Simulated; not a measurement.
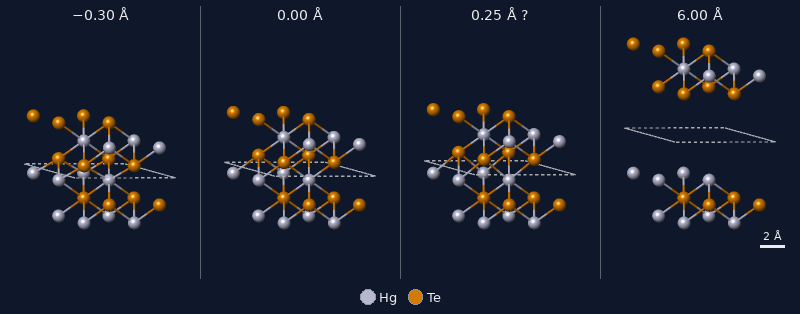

A crystal of HgTe (Fm-3m): the crystal is pulled apart rigidly along the normal of the (1 1 1) plane of the conventional cell, at a cut between a plane of Hg below and one of Te above, 1.77 Å apart. One cut stands in each cell, which starts 10.6 Å high; nothing is relaxed, and the dashed outline marks the cut. The picture is a ball-and-stick view of the layers on both sides of the cut, seen from the side, nearly along the cut plane.

Computed with DFT PBE, scalar-relativistic, plane waves, PAW. Set-up: plane-wave cutoff 420 eV; k-point mesh 16 × 16 × 6; occupations gaussian; smearing width 0.15 eV; no spin polarisation. Energies (free energies at the smearing named) are counted from the relaxed crystal.

| opening (Å) | ΔE per area (J/m²) |
| --- | --- |
| −0.30 | 0.116 |
| 0.00 | 0.000 |
| 0.25 | ? |
| 0.50 | 0.189 |
| 1.00 | 0.498 |
| 1.50 | 0.743 |
| 2.00 | 0.896 |
| 3.00 | 1.022 |
| 6.00 | 1.067 |

One row is withheld. What is its energy?

Answer. A straight line between the two neighbours gives 0.095 J/m². A cubic through the four nearest rows (−0.30, 0.00, 0.50, 1.00) gives, with Lagrange weights, (−0.1502)(0.116) + (0.6875)(0.000) + (0.5156)(0.189) + (−0.0529)(0.498) = 0.054 J/m². The calculation gives 0.058 J/m², so the cubic is 0.004 J/m² too low and the straight line 0.037 J/m² too high, as the curve bends upwards here.

The whole profile:

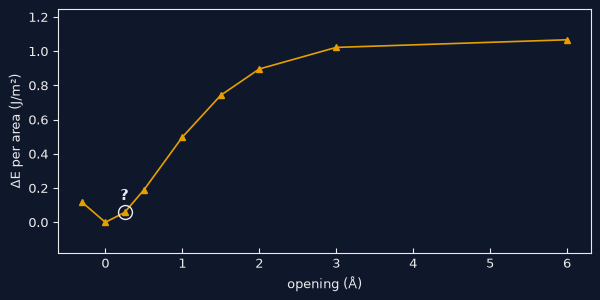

Timing: 9 of the runs behind this (PBE single point; inputs of 6 atoms) took 32 to 87 s of wall time each (median 55 s), on 2 threads of AMD EPYC 7B13 (Zen 3). Launch command: `dft run input.yaml --threads 2 --pin off --max-ram 5120MiB --backend cpu --events-out ev --progress --plain --runs-dir out`. The hosts were shared, so the times are rough. The program was a development build.
